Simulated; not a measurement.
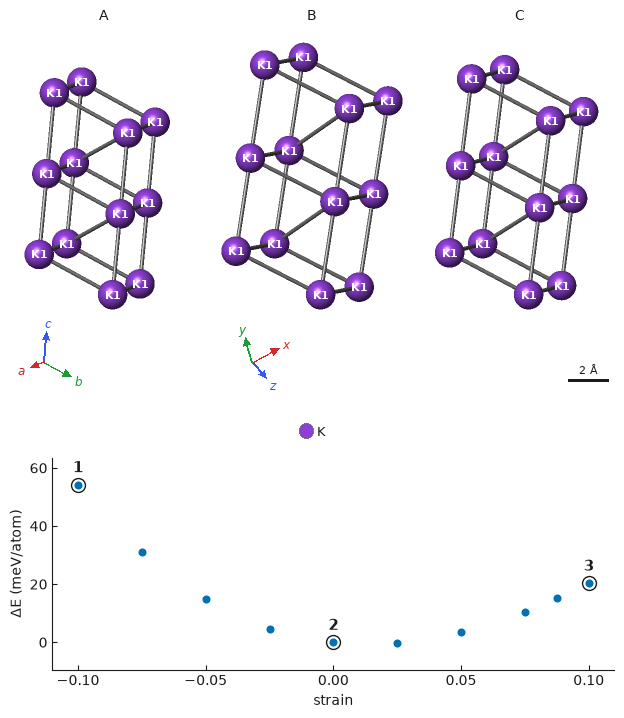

Energy scan for a crystal of K (Im-3m), in which the cell is strained equally along x and y, with the atoms kept at their fractional coordinates. x, y and z are the Cartesian axes of the input. The frames are shuffled; the numbered points of the plot belong to them. The picture is a ball-and-stick view of the cell of the calculation, repeated 1 × 1 × 2 with one cell outlined, seen slightly off an axis.

The calculation used an electronic-structure code, DFT PBE, scalar-relativistic, plane waves, PAW. (plane-wave cutoff 420 eV; k-point mesh 14 × 14 × 14; occupations gaussian; smearing width 0.15 eV; no spin polarisation). Energies (free energies at the smearing named) are counted from the cell as listed in its source, which wasn't relaxed.

Q: Which frame belongs to which numbered point?

A: Point 1 is frame A (the strain −0.10, 54.3 meV/atom); 2 is frame C (the strain 0.00, 0.0 meV/atom); 3 is frame B (the strain 0.10, 20.3 meV/atom). The lowest computed point lies at the strain 0.025 (−0.2 meV/atom). At the ends of the scan the energy is 54.3 meV/atom (−0.10) and 20.3 meV/atom (0.10). The distortion takes the space group from Im-3m to I4/mmm. At the strain −0.10 the cell of the drawing goes a 4.535 → 4.238 Å, b 4.535 → 4.238 Å, c 4.535 → 4.238 Å, α 109.5° → 112.4°, β 109.5° → 112.4°, γ 109.5° → 103.7°.

Run times: 10 of the runs behind this (PBE single point) needed 3.1 to 7.5 s of wall time each (median 5.2 s), on one thread of Arm Neoverse N1 or virtual AMD Turin (Zen 5). Launch command: `dft run input.yaml --threads 1 --pin off --max-ram 2560MiB --backend cpu --events-out ev --progress --plain --runs-dir out`. The hosts were shared, so the times are rough. The program was a development build.
